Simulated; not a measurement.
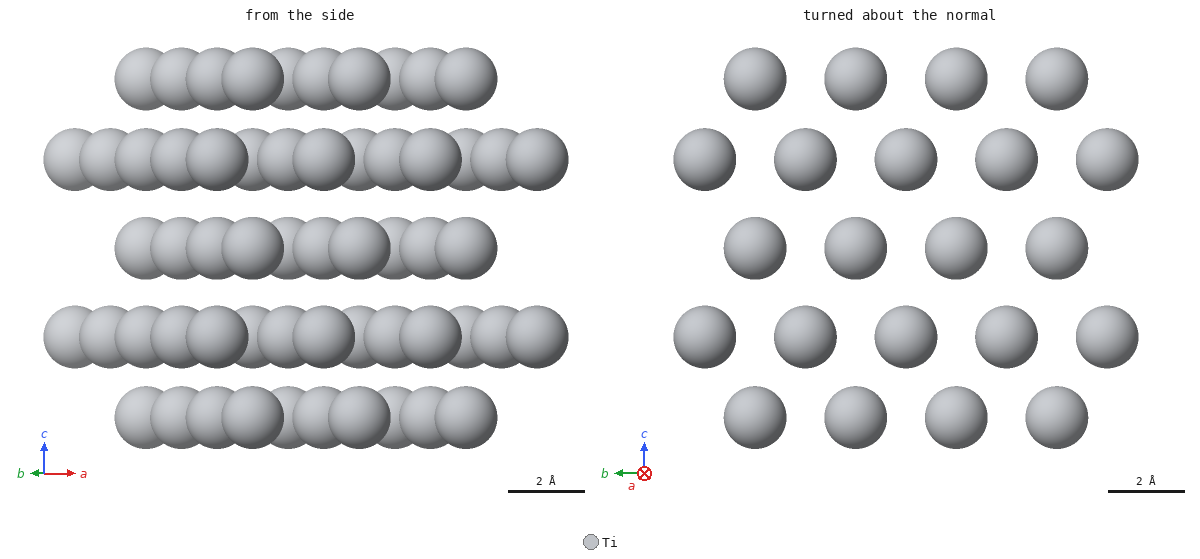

A spheres-only picture of a periodic slab, seen from the side and turned about the normal. The surface normal points up in side views; the vacuum is left out. 3×4 cells are drawn in the plane, with atoms at the edges repeated.

The cell holds 5 Ti. The slab was cut from bulk Ti (Im-3m).

### What is the slab's thickness, atom centre to atom centre?

About 9 Å from the lowest to the highest atom.

### How are the atomic planes stacked?

Five planes: Ti / Ti / Ti / Ti / Ti.

### Along which plane was the crystal cut?

(1 1 0).

The calculation used DFT PBE, scalar-relativistic, plane waves, PAW, with a basis cut at 420 eV, k-points on a 13×13×1 grid, Gaussian smearing of 0.1 eV, no spin polarisation.

### Estimate the work function for the two faces.

4.35 eV on both faces.

Starting structure: a measured structure from the Crystallography Open Database, from which, or from its relaxed cell, a slab was cut. The atoms were relaxed in a fixed cell with DFT PBE, scalar-relativistic, plane waves, PAW.

Cost: the PBE relaxation behind this (5 atoms in its input) needed 3.7 min of wall time on one thread of Arm Neoverse V1, with a peak memory of 0.52 GiB. The host was shared, so the time is rough. The program was a development build.
